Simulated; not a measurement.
```
Y Al
1.0
     4.24003    0.00000    0.00000
     0.00000    4.24003    0.00000
     0.00000    0.00000    4.24003
Y Al
1 3
Direct
  0.01190 0.00439 0.00117
  0.50552 0.99747 0.51107
  0.51612 0.49253 0.99970
  0.01138 0.48999 0.49632
```

Space group P1; a structure from a database of computed crystals, not necessarily the ambient phase; changed on purpose from its base cell (atoms moved at random by about 0.05 A); not relaxed (largest force 0.6 eV/Å).

All numbers below come from Kohn-Sham DFT of a periodic cell, PBE, built-in PAW.

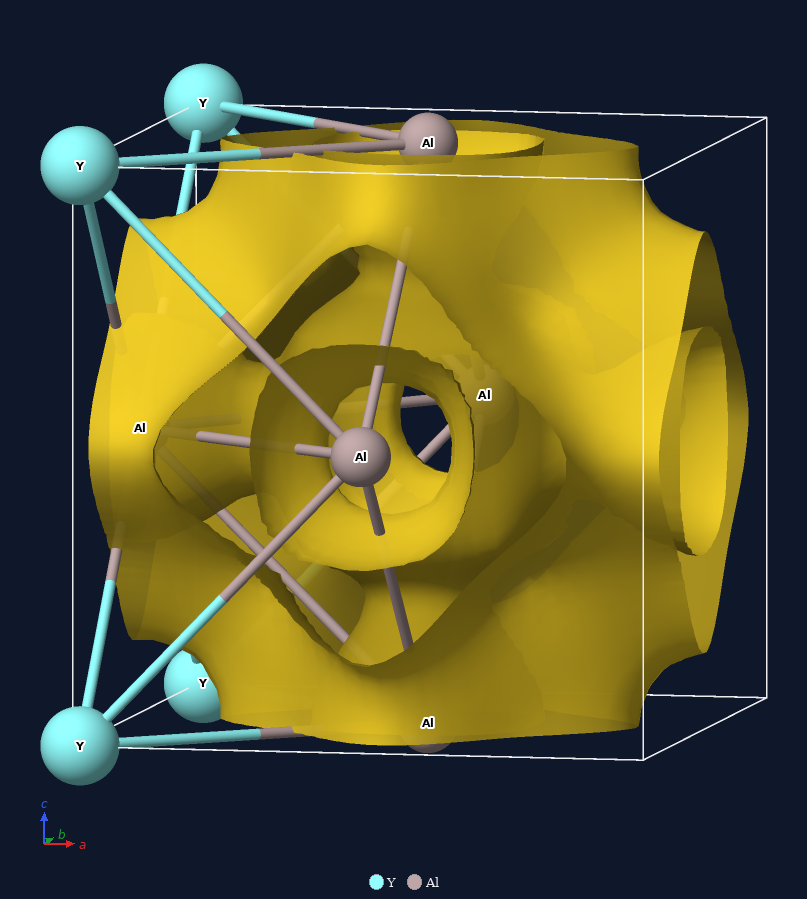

YAl3. Isosurface of the ELF at 0.55 (yellow), seen slightly off an axis. Core shells and regions of very low density are left out. Sticks mark near contacts.

Core electrons are frozen (PAW), and the valence fields are smoothed inside the atomic spheres.

Question: Describe the localisation domains.

Answer: The ELF exceeds this value in one network that runs through the whole crystal, counted in one cell of 4 atoms. Regions shared between cells count once. Profiles from the grid: Y–Al (2.94 Å): the ELF peaks at about 0.60 in the valence shell of Al, 1.0 Å from its nucleus, and drops to about 0.15 between the two atoms; no shared electron pair shows on this line. Al–Al (2.95 Å): the ELF peaks at about 0.70 between the atoms.

Question: Metal or insulator at this level of theory?

Answer: It has no gap at the Fermi level at this level of theory.

The PBE single point behind this (4 atoms in its input) needed 8 s on 2 threads of Arm Neoverse V1, with a peak memory of 0.43 GiB. The command was `dft run input.yaml --threads 2 --pin off --max-ram 5120MiB --backend cpu --events-out ev --progress --plain --runs-dir out`. The host was shared, so the time is rough. The program was a development build.
